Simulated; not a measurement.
**WC: geometry relaxation**

System: WC (Fm-3m, 2 atoms in the cell).
Method: DFT PBE, scalar-relativistic, plane waves, PAW, no spin polarisation.

The structure was made by swapping elements on the sites of another compound; it need not be a known phase. It belongs to a series of runs on one base structure; here: N -> C, Ta -> W on all its sites, cell and atoms relaxed.

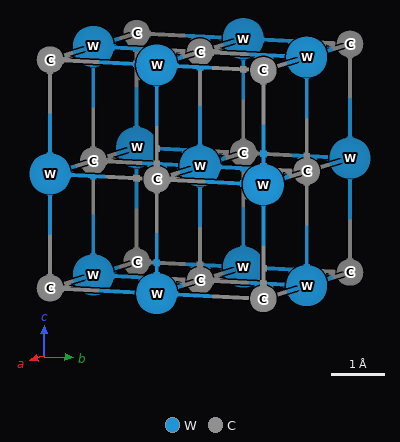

*The structure as given in the input (ball-and-stick view of the cell 4 times as large as that of the calculation, set on its symmetry axes, seen slightly off an axis).*

Near neighbours in the crystal (not all of them lie inside the picture): W has 6 C at 2.19 Å; C has 6 W at 2.19 Å.

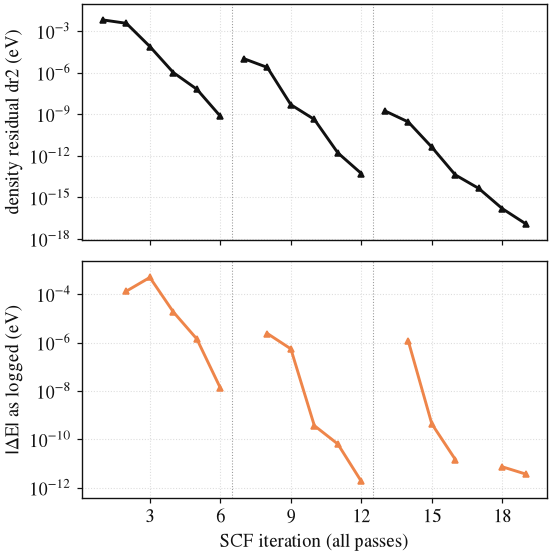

*Convergence of the self-consistent field: density residual dr2 and size of the energy change against the SCF iteration. The dotted lines part the SCF passes of the relaxation: geometry steps, rejected trials and re-solves on a re-selected basis.*

The passes take 6, 6 and 7 iterations.

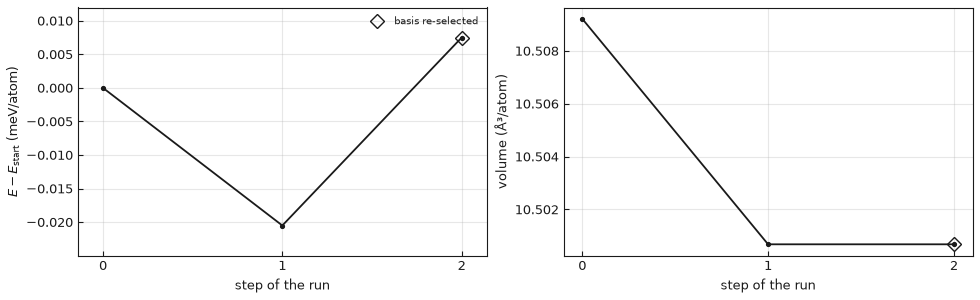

*Progress of the relaxation, step by step (the first geometry is step 0 here and step 1 in the log).*

The energy falls by next to nothing (0.0 meV per atom) in 1 geometry step. All forces vanish by symmetry, so only the cell relaxes. The pressure goes from −0.21 to 0.09 GPa. The atoms keep their places relative to the cell (all moves are under 0.005 Å). The volume changes by −0.1 %, with a = b = c 4.381 → 4.380 Å (0.0 %). The space group stays Fm-3m (No. 225). A last SCF at the same geometry on a re-selected plane-wave basis shifts the energy by +0.0 meV per atom.

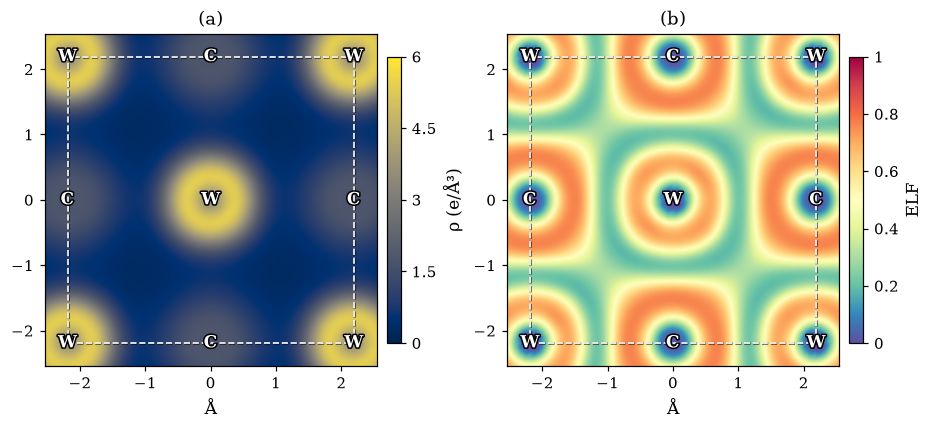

*(a) valence electron density; (b) ELF on the (010) plane of the conventional cell.*

The section cuts through W and C sites. W–C (2.19 Å): the density is about 0.64 e/Å³ at the midpoint; the ELF is about 0.25 at the midpoint. Away from the nuclei the density in this plane falls to 0.28 e/Å³ at its lowest. The strong features right at W lie inside the PAW spheres (semicore, d or f shells) and say nothing about bonding. The plotted fields are those of the smooth pseudo-waves, so they aren't physical inside the PAW spheres.

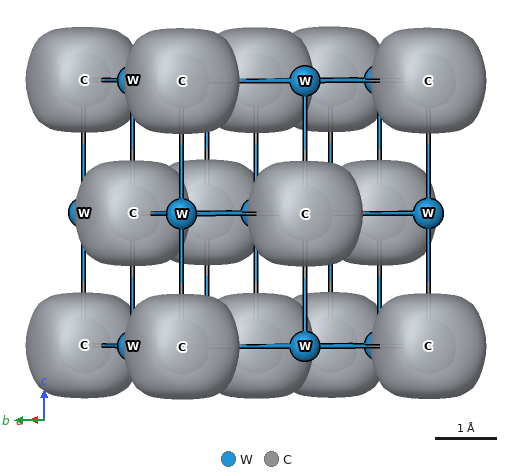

*Isosurface of the ELF at 0.6 (grey), seen at an oblique angle. Core shells and regions of very low density are left out. Sticks mark near contacts. The outline is the cell set on symmetry axes.*

Along the contacts the grid gives the following. W–C (2.19 Å): the ELF is about 0.25 at the midpoint.

The input and output of the run follow.

The input:
```yaml
crystal:
  lattice:
    - [0.0, 2.1904003773, 2.1904003773]
    - [2.1904003773, 0.0, 2.1904003773]
    - [2.1904003773, 2.1904003773, 0.0]
  atoms:
    - { symbol: W, position: [0.5, 0.5, 0.5] }
    - { symbol: C, position: [0.0, 0.0, 0.0] }
basis:
  ecutwfc: 420
kpoints:
  mp_grid: { grid: [16, 16, 16] }
hamiltonian:
  xc: pbe
scf:
  occupations: { method: gaussian, width: 0.1 }
output:
  forces: true
  stress: true
  eigenvalues: true
  write_density: true
  write_potential: true
  elf: true
  volumetric_format: npy
relax:
  adjacent_minimum: "off"
  f_tol: 0.01
  max_steps: 60
  cell: { stress_tol: 0.1 }
```

Command:
```bash
dft run input.yaml --threads 1 --pin off --max-ram 2560MiB --backend cpu --events-out ev --progress --plain --runs-dir out
```

What the program printed:
```
Engine: dft, x86_64-unknown-linux-gnu
Pseudopotentials: kind: paw
Pseudopotential: W, paw, valence charge 14, recommended cutoff 420 eV (normal), W.paw
Pseudopotential: C, paw, valence charge 4, recommended cutoff 420 eV (normal), C.paw
Functional definition: PBE
  parameter kappa = 0.804
  parameter beta = 0.06672455060314922
  exchange = pbe_x(kappa = kappa, mu = beta*pi^2/3)
  correlation = pbe_c(beta = beta)
Crystal: 2 atoms, lattice volume = 21.018 Å³
Basis set: ecut = 420 eV, 411 PW (Γ), exchange–correlation on 48×48×48 points (8 copies of the dense FFT grid, shifted against one another)
Bands: 13, of which v1, the nominal top of the filled ones, is band 9 counted from 1 (8 counted from 0)
Symmetry: 48 space group operations
Space group: Fm-3m (ITA 225), of the structure as read, at distance tolerance 2.8e-5 Å
k-points: 145 of 4096
Non-local potential: W, projectors of the file, l = 0: 3, l = 1: 2, l = 2: 2, l = 3: 1
Non-local potential: C, projectors of the file, l = 0: 2, l = 1: 2, l = 2: 1
PAW form: soft (Blöchl's): semilocal exchange-correlation on the pseudo side does not see the compensation charge
PAW one-centre angular grid: W, 590 points (default); XC on 64 Gauss nodes
PAW one-centre angular grid: C, 110 points (default); XC on 64 Gauss nodes
Initial density: superposition of atomic densities (neutral atoms: chi_scale 0, normalization atom), corrected by the library's trained network
Initial wavefunctions: pseudopotential atomic-orbital guess
Functional: x = pbe(κ = 0.804, μ = 0.2195149727645171), c = pbe(β = 0.06672455060314922)
SCF iter   1: F=—  HF=-10635.165953 eV  |F-HF|=—  |Δ(HF+E_count)|=         —  Δρ=5.40e-3  dr2=6.39e-3  ethr=1.77e-3  ⟨swp⟩=5.0  Hψ=20995  notcnv=0  defer=150
automatic band count: the SCF goes on with 17 bands, as 13 were too few: the levels above may hold too much charge
preconditioner: auto → none  [metal: Δε(μ)=0.021 eV  Ē_g=14.607 eV  σ=0.100 eV  W_gap=0.12  n_scr=8 (ndim 8)  ℏωp=25.6 eV  f_vac=0.000  D(μ)=1.09/eV (n_scr^D=14)  sad-step TF]
SCF iter   2: F=—  HF=-10635.165820 eV  |F-HF|=—  |Δ(HF+E_count)|=   1.33e-4  Δρ=3.89e-3  dr2=3.64e-3  ethr=3.55e-5  ⟨swp⟩=1.0  Hψ=3629  notcnv=0  defer=167
SCF iter   3: F=—  HF=-10635.165329 eV  |F-HF|=—  |Δ(HF+E_count)|=   4.91e-4  Δρ=5.67e-4  dr2=7.69e-5  ethr=2.02e-5  ⟨swp⟩=1.6  Hψ=2353  notcnv=0  defer=167
SCF iter   4: F=—  HF=-10635.165311 eV  |F-HF|=—  |Δ(HF+E_count)|=   1.83e-5  Δρ=1.24e-4  dr2=1.01e-6  ethr=4.27e-7  ⟨swp⟩=2.6  Hψ=3066  notcnv=0  defer=167
iter 5 did not close the SCF: its close was put off for the readings that it lacked (scf_convergence_deferred on its scf_iter line)
SCF iter   5: F=-10635.165312 eV  HF=-10635.165312 eV  |F-HF|=3.50e-8  |Δ(HF+E_count)|=   1.40e-6  Δρ=2.15e-5  dr2=6.35e-8  ethr=5.62e-9  ⟨swp⟩=2.1  Hψ=2927  notcnv=0  defer=167
SCF iter   6: F=-10635.165312 eV  HF=-10635.165312 eV  |F-HF|=2.71e-10  |Δ(HF+E_count)|=   1.32e-8  Δρ=2.09e-6  dr2=7.14e-10  ethr=3.53e-10  ⟨swp⟩=9.7  Hψ=14505  notcnv=0
SCF 1 converged in 6 iterations: F = -10635.165312 eV  dr2 = 7.14e-10
  greatest PAW one-centre occupation: 1.000 electrons in one spin orbital (limit 2), on the W atom at site 0 (counted from 0), in its partial waves of l = 0
relax step   1: F+E_penalty+E_count = -10635.16531204 eV  Δ(F+E_penalty+E_count) = +0.000e0 eV  max|allowed force component| = 1.039e-29 eV/Å  Δτ_max = 0.0000 Å  P = -0.206 GPa  Ω = 21.018 Å³  (6 SCF iters, dr2 threshold 1.00e-7 eV, accepted)
Crystal: 2 atoms, lattice volume = 21.001 Å³
Bands: 17, of which v1, the nominal top of the filled ones, is band 9 counted from 1 (8 counted from 0)
Initial density: handed on by an earlier stage of this run
Initial wavefunctions: those handed on with the density
iter 1 solved again at ethr=5.69e-8 eV; its pass at ethr=3.10e-3 eV (dr2=1.02e-5 eV) is discarded
SCF iter   1: F=—  HF=-10635.165356 eV  |F-HF|=—  |Δ(HF+E_count)|=         —  Δρ=1.97e-4  dr2=1.02e-5  ethr=5.69e-8  ⟨swp⟩=1.0  Hψ=11531  notcnv=0
preconditioner: auto → none  [metal: Δε(μ)=0.006 eV  Ē_g=14.604 eV  σ=0.100 eV  W_gap=0.03  n_scr=8 (ndim 8)  ℏωp=25.6 eV  f_vac=0.000  D(μ)=1.09/eV (n_scr^D=14)]
SCF iter   2: F=—  HF=-10635.165354 eV  |F-HF|=—  |Δ(HF+E_count)|=   2.36e-6  Δρ=9.27e-5  dr2=2.37e-6  ethr=5.65e-8  ⟨swp⟩=1.0  Hψ=2465  notcnv=0
iter 3 did not close the SCF: its close was put off for the readings that it lacked (scf_convergence_deferred on its scf_iter line)
SCF iter   3: F=-10635.165353 eV  HF=-10635.165353 eV  |F-HF|=6.71e-10  |Δ(HF+E_count)|=   5.46e-7  Δρ=7.01e-6  dr2=4.86e-9  ethr=1.32e-8  ⟨swp⟩=1.0  Hψ=2473  notcnv=0
iter 4 did not close the SCF: its close was put off for the readings that it lacked (scf_convergence_deferred on its scf_iter line)
SCF iter   4: F=-10635.165353 eV  HF=-10635.165353 eV  |F-HF|=1.22e-10  |Δ(HF+E_count)|=  3.67e-10  Δρ=1.62e-6  dr2=4.19e-10  ethr=2.70e-11  ⟨swp⟩=2.8  Hψ=3788  notcnv=0
iter 5 did not close the SCF: its close was put off for the readings that it lacked (scf_convergence_deferred on its scf_iter line)
SCF iter   5: F=-10635.165353 eV  HF=-10635.165353 eV  |F-HF|=3.64e-12  |Δ(HF+E_count)|=  6.37e-11  Δρ=1.52e-7  dr2=1.62e-12  ethr=2.33e-12  ⟨swp⟩=1.9  Hψ=2948  notcnv=0
SCF iter   6: F=-10635.165353 eV  HF=-10635.165353 eV  |F-HF|=0.00e0  |Δ(HF+E_count)|=  1.82e-12  Δρ=1.77e-8  dr2=5.23e-14  ethr=1.00e-12  ⟨swp⟩=3.9  Hψ=8430  notcnv=0
SCF 2 converged in 6 iterations: F = -10635.165353 eV  dr2 = 5.23e-14
relax step   2: F+E_penalty+E_count = -10635.16535347 eV  Δ(F+E_penalty+E_count) = -4.143e-5 eV  max|allowed force component| = 1.650e-29 eV/Å  Δτ_max = 0.0000 Å  P = +0.093 GPa  Ω = 21.001 Å³  energy of the carried Pulay correction = +3.536e-5 eV  (6 SCF iters, dr2 threshold 1.06e-7 eV, accepted)
Initial wavefunctions: pseudopotential atomic-orbital guess (no wavefunctions were taken with the density)
iter 1 solved again at ethr=1.87e-8 eV; its pass at ethr=3.10e-3 eV (dr2=3.36e-6 eV) is discarded
SCF iter   1: F=—  HF=-10635.165298 eV  |F-HF|=—  |Δ(HF+E_count)|=         —  Δρ=6.27e-6  dr2=1.74e-9  ethr=1.87e-8  ⟨swp⟩=3.2  Hψ=18256  notcnv=0
preconditioner: auto → none  [metal: Δε(μ)=0.006 eV  Ē_g=14.603 eV  σ=0.100 eV  W_gap=0.03  n_scr=8 (ndim 8)  ℏωp=25.6 eV  f_vac=0.000  D(μ)=1.09/eV (n_scr^D=14)]
SCF iter   2: F=—  HF=-10635.165297 eV  |F-HF|=—  |Δ(HF+E_count)|=   1.14e-6  Δρ=3.04e-6  dr2=2.74e-10  ethr=9.69e-12  ⟨swp⟩=2.6  Hψ=3840  notcnv=0
iter 3 did not close the SCF: its close was put off for the readings that it lacked (scf_convergence_deferred on its scf_iter line)
SCF iter   3: F=-10635.165297 eV  HF=-10635.165297 eV  |F-HF|=9.09e-12  |Δ(HF+E_count)|=  4.33e-10  Δρ=3.81e-7  dr2=4.18e-12  ethr=1.52e-12  ⟨swp⟩=2.0  Hψ=3122  notcnv=0
iter 4 did not close the SCF: its close was put off for the readings that it lacked (scf_convergence_deferred on its scf_iter line)
SCF iter   4: F=-10635.165297 eV  HF=-10635.165297 eV  |F-HF|=5.46e-12  |Δ(HF+E_count)|=  1.46e-11  Δρ=2.67e-8  dr2=4.14e-14  ethr=1.00e-12  ⟨swp⟩=1.0  Hψ=2465  notcnv=0
iter 5 did not close the SCF: its close was put off for the readings that it lacked (scf_convergence_deferred on its scf_iter line)
SCF iter   5: F=-10635.165297 eV  HF=-10635.165297 eV  |F-HF|=3.64e-12  |Δ(HF+E_count)|=    0.00e0  Δρ=4.09e-9  dr2=4.35e-15  ethr=1.00e-12  ⟨swp⟩=1.0  Hψ=2465  notcnv=0
iter 6 did not close the SCF: its close was put off for the readings that it lacked (scf_convergence_deferred on its scf_iter line)
SCF iter   6: F=-10635.165297 eV  HF=-10635.165297 eV  |F-HF|=1.82e-12  |Δ(HF+E_count)|=  7.28e-12  Δρ=7.78e-10  dr2=1.52e-16  ethr=1.00e-12  ⟨swp⟩=1.0  Hψ=2465  notcnv=0
SCF iter   7: F=-10635.165297 eV  HF=-10635.165297 eV  |F-HF|=1.82e-12  |Δ(HF+E_count)|=  3.64e-12  Δρ=2.23e-10  dr2=1.21e-17  ethr=1.00e-12  ⟨swp⟩=2.0  Hψ=6047  notcnv=0
SCF 3 converged in 7 iterations: F = -10635.165297 eV  dr2 = 1.21e-17
relax step   3: F+E_penalty+E_count = -10635.16529670 eV  Δ(F+E_penalty+E_count) = +5.677e-5 eV  max|allowed force component| = 1.680e-29 eV/Å  Δτ_max = 0.0000 Å  P = +0.091 GPa  Ω = 21.001 Å³  stress off target by 9.05e-2 GPa  SCF on the basis re-selected at this cell (its energy is not comparable with the rows above)  (7 SCF iters)
basis re-selected at this cell: Δ(F+E_penalty+E_count) = +5.677e-5 eV, ΔP = -0.002 GPa vs the last step (what re-selecting the basis moved, of the pressure what is left beyond the Pulay correction that the steps carried, after the strain that the cell walked since its last selection, with what the two solves' SCF thresholds leave and, on support functions, any second-order correction that the steps lacked; it is no measure of the basis error at this ecutwfc). This SCF's stress stands 9.05e-2 GPa from its target on what of the cell is left free (relax.cell.stress_tol is 1.00e-1 GPa) and its largest allowed force component is 1.68e-29 eV/Å (relax.f_tol is 1.00e-2 eV/Å): within both
SCF converged after 7 iterations
Free energy (F): -10635.165297 eV
Harris-Foulkes:  -10635.165297 eV  (|F-HF|=1.82e-12)
Internal energy: -10635.159845 eV  (E = F + TS)
E sigma→0 (E₀):  -10635.162571 eV
Entropy (-TS):   -0.005452 eV (-2.726 meV/atom)
Fermi energy:    21.902950 eV
--- Per-component energies (eV) ---
  E_band       = -60.232575
  E_kinetic    = 541.794204
  E_local      = -657.453217  (includes V_loc(G=0)·N_el)
  E_nonlocal   = 26.326961
  E_hartree    = 230.112782
  E_xc         = -316.051727
  E_vxc        = -299.803575  (∫ρ·V_xc dr)
  E_paw        = -8661.351234  (= ΣΔE_a)
  E_vpaw       = -131.322448  (= ΣTr[D̂ρ^β])
  E_aug_tail   = -0.000064  (compensation charges beyond the density's cutoff)
  E_ewald      = -1798.537550
  E_smearing   = -0.005452  (= −TS)
  E_closure    = -0.000000  (closes the sum)
  Σ components = -10635.165297   (vs F -10635.165297, Δ=0.00e0)
--- Forces (eV/Å), atoms counted from 1 ---
  atom   1  W      0.00000000    -0.00000000    -0.00000000
  atom   2  C     -0.00000000     0.00000000     0.00000000
  max |Σ_I F_I| component: 2.95e-29 eV/Å
--- Stress (GPa, compression-positive) ---
        0.090523      -0.000000      -0.000000
       -0.000000       0.090523       0.000000
       -0.000000      -0.000000       0.090523
  P = ⅓ Tr σ = 0.0905 GPa (0.905 kbar)
--- Band table (eV; the first three rows and the last of 145) ---
  k-point 0: bands = ["-53.4974", "-17.5275", "-17.5275", "-17.5275", "6.0318", "19.1049", "19.1049", "19.1049", "20.8034", "20.8034", "20.8034", "20.9060", "20.9060", "28.3505", "31.5464", "45.0321", "45.0321"]
  k-point 1: bands = ["-53.4959", "-17.5512", "-17.5300", "-17.5300", "6.1422", "18.6960", "19.0123", "19.0123", "19.8669", "19.8669", "20.9845", "22.1507", "22.1507", "28.5650", "31.8066", "43.6787", "44.3879"]
  k-point 2: bands = ["-53.4919", "-17.6183", "-17.5372", "-17.5372", "6.4657", "17.8038", "18.3009", "18.3009", "19.7977", "19.7977", "21.2793", "23.5667", "23.5667", "29.1226", "32.5195", "41.5683", "42.8446"]
  k-point 144: bands = ["-53.4469", "-17.9025", "-17.9025", "-17.7455", "9.1632", "15.5397", "15.7951", "15.7951", "22.3534", "22.3534", "24.1589", "25.3617", "26.7889", "33.7283", "34.6755", "34.6755", "37.7426"]
--- Relaxed structure (2 steps of the walk, 2 accepted, 1 SCFs on fresh bases) ---
  F+E_penalty+E_count = -10635.16529670 eV   max|allowed force component| = 1.680e-29 eV/Å   (the final SCF, on the basis selected at the relaxed cell)
  cell:  # Å, volume = 21.0014 Å³
    - [0.0, 2.1898069736985457, 2.1898069736985457]
    - [2.1898069736985457, -1.9389097252861057e-35, 2.1898069736985457]
    - [2.1898069736985457, 2.1898069736985457, -7.034281758181696e-35]
  atoms:
    - { symbol: W, position: [0.5, 0.5, 0.5] }
    - { symbol: C, position: [-4.2932583942348e-38, -2.8621722628232e-38, -1.4310861314116004e-37] }
```

Trajectory as extended XYZ (Å, eV, eV/Å), 3 frames, from step=1 to step=3:
```
2
Lattice="0.0000 2.1904 2.1904 2.1904 0.0000 2.1904 2.1904 2.1904 0.0000" Properties=species:S:1:pos:R:3:forces:R:3 step=1 energy=-10635.16531 pressure_GPa=-0.21
W     2.1904    2.1904    2.1904    0.0000   0.0000   0.0000
C     0.0000    0.0000    0.0000    0.0000   0.0000   0.0000
2
Lattice="0.0000 2.1898 2.1898 2.1898 0.0000 2.1898 2.1898 2.1898 0.0000" Properties=species:S:1:pos:R:3:forces:R:3 step=2 energy=-10635.16535 pressure_GPa=0.09
W     2.1898    2.1898    2.1898    0.0000   0.0000   0.0000
C     0.0000    0.0000    0.0000    0.0000   0.0000   0.0000
2
Lattice="0.0000 2.1898 2.1898 2.1898 0.0000 2.1898 2.1898 2.1898 0.0000" Properties=species:S:1:pos:R:3:forces:R:3 step=3 energy=-10635.16530 pressure_GPa=0.09
W     2.1898    2.1898    2.1898    0.0000   0.0000   0.0000
C     0.0000    0.0000    0.0000    0.0000   0.0000   0.0000
```

Summary:

| quantity | value |
| --- | --- |
| outcome | converged |
| space group (tolerance 0.01 Å) | Fm-3m (225) |
| electrons treated | 18 |
| free energy | −10635.1653 eV |
| Fermi energy | 21.903 eV |
| gap on the k-point mesh | none (metallic) |
| pressure | 0.09 GPa |
| final volume | 21.00 Å³ |
| largest force (length of the vector) at the end | under 0.001 eV/Å |
| final cell | a = 3.097 Å, b = 3.097 Å, c = 3.097 Å, α = 60.00°, β = 60.00°, γ = 60.00° |
| hardware | 1 thread of AMD EPYC (Zen 5), 32 GiB of memory available, shared host |
| wall time | 4.2 s |
| peak memory | 0.42 GiB |

Remarks:

Spin–orbit coupling is left out, which matters for W.
